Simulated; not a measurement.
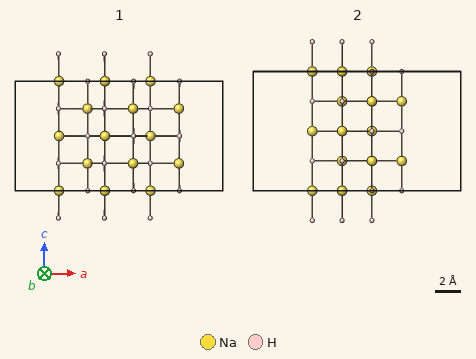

Two geometries of a wire of composition NaH, drawn at one scale. One is the start of a relaxation, the other its converged end. The picture is a ball-and-stick view of the 2 repeat of the cell, with the vacuum cut short, seen along the b axis.

Level of theory: DFT PBE, scalar-relativistic, plane waves, PAW. Set-up: plane-wave cutoff 420 eV; k-point mesh 1 × 1 × 7; occupations gaussian; smearing width 0.05 eV; no spin polarisation; cell relaxed at fixed a, b, alpha, beta, gamma; force threshold 0.02 eV/Å; at most 45 steps.

### Which one is relaxed?

Structure 1 is the relaxed one. Case: wire along [0 0 1], 16 atoms a period. The largest moves relative to the structure's centre, 1.35 Å, are those of Na atoms. Largest moves by element: Na 1.35 Å, H 1.32 Å. Along the periodic axis the drawn cell goes c 9.664 → 8.881 Å (−8.1 %). Some distances before and after: H–Na 2.416 → 5.086 Å, Na–Na 3.417 → 3.183 Å, H–Na 2.416 → 2.221 Å, Na–Na 3.417 → 3.243 Å. Bond angles that change, for instance: Na–H–Na 180.0° → 107.4°, H–Na–H 180.0° → 109.4°, H–Na–H 90.0° → 127.3°. After 10 accepted moves (12 points after the start) the energy has fallen by 0.978 eV per cell of the calculation. Largest force component: 0.32 eV/Å at the start, 0.002 eV/Å at the end. The line search rejected the trial step at point 10 of the run, counted from 0. At 1 point the geometry stayed and the basis and grid were re-selected for the new cell (energy shift of 5.8 meV per cell of the calculation at most each time). The run took 2.1 min on 4 threads of Intel(R) Xeon(R) Platinum 8259CL CPU @ 2.50GHz (Skylake/Cascade Lake) (shared host), peak memory 1.7 GiB.
